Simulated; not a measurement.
System: CoO (interface cell).

```cif
data_structure
_symmetry_space_group_name_H-M 'P 1'
_symmetry_Int_Tables_number 1
_cell_length_a 3.0040
_cell_length_b 3.0040
_cell_length_c 29.9236
_cell_angle_alpha 90.000
_cell_angle_beta 90.000
_cell_angle_gamma 120.000
_cell_volume 233.86
loop_
_atom_site_label
_atom_site_type_symbol
_atom_site_fract_x
_atom_site_fract_y
_atom_site_fract_z
_atom_site_occupancy
Co1 Co 0.00000 0.00000 0.00000 1
O1 O 0.00000 0.00000 0.12610 1
Co2 Co 0.33333 0.66667 0.08422 1
O2 O 0.66667 0.33333 0.04401 1
Co3 Co 0.66667 0.33333 0.16719 1
O3 O 0.33333 0.66667 0.20898 1
Co4 Co 0.00000 0.00000 0.25000 1
O4 O 0.00000 0.00000 0.37390 1
Co5 Co 0.33333 0.66667 0.33281 1
O5 O 0.66667 0.33333 0.29102 1
Co6 Co 0.66667 0.33333 0.41578 1
O6 O 0.33333 0.66667 0.45599 1
O7 O 0.00000 0.00000 0.87390 1
Co7 Co 0.33333 0.66667 0.91578 1
O8 O 0.66667 0.33333 0.95599 1
Co8 Co 0.66667 0.33333 0.83281 1
O9 O 0.33333 0.66667 0.79102 1
Co9 Co 0.00000 0.00000 0.75000 1
O10 O 0.00000 0.00000 0.62610 1
Co10 Co 0.33333 0.66667 0.66719 1
O11 O 0.66667 0.33333 0.70898 1
Co11 Co 0.66667 0.33333 0.58422 1
O12 O 0.33333 0.66667 0.54401 1
Co12 Co 0.00000 0.00000 0.50000 1
```

Spin-polarised.

All numbers below come from DFT PBE, scalar-relativistic, plane waves, PAW.

Question: What will maps of the valence pseudo-density, electron localisation function and spin density show?

Answer: Co–O (2.11 Å): ρ at the midpoint is about 0.44 e/Å³; the ELF peaks at about 0.80 in the valence shell of O, 0.6 Å from its nucleus, and is about 0.15 at the midpoint; no localised pair shows between them.
Co–O (2.18 Å): ρ is about 0.38 e/Å³ halfway; the ELF peaks at about 0.80 in the valence shell of O, 0.6 Å from its nucleus, and is about 0.15 at the midpoint (no shared electron pair shows on this line).
The largest spin moments sit on Co: +2.5 μB (×12) in one cell of 24 atoms, with smaller moments on O (up to +0.35 μB): parallel main moments (a ferromagnetic arrangement) in this solution. The cell of the calculation (24 atoms) carries 35.7 μB of net spin moment.

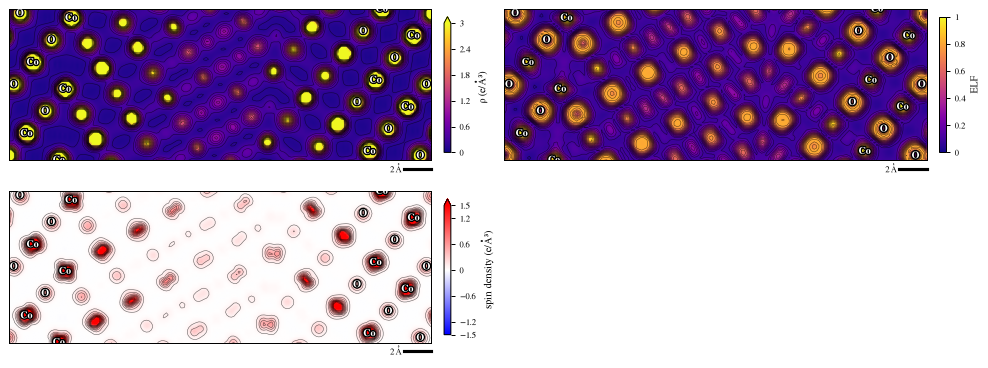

Computed valence pseudo-density, electron localisation function and spin density on the (111) plane of the calculation cell, in this order. Atoms just off the plane (O, 0.3 Å away and Co, 0.3 Å away) can leave unmarked features too.
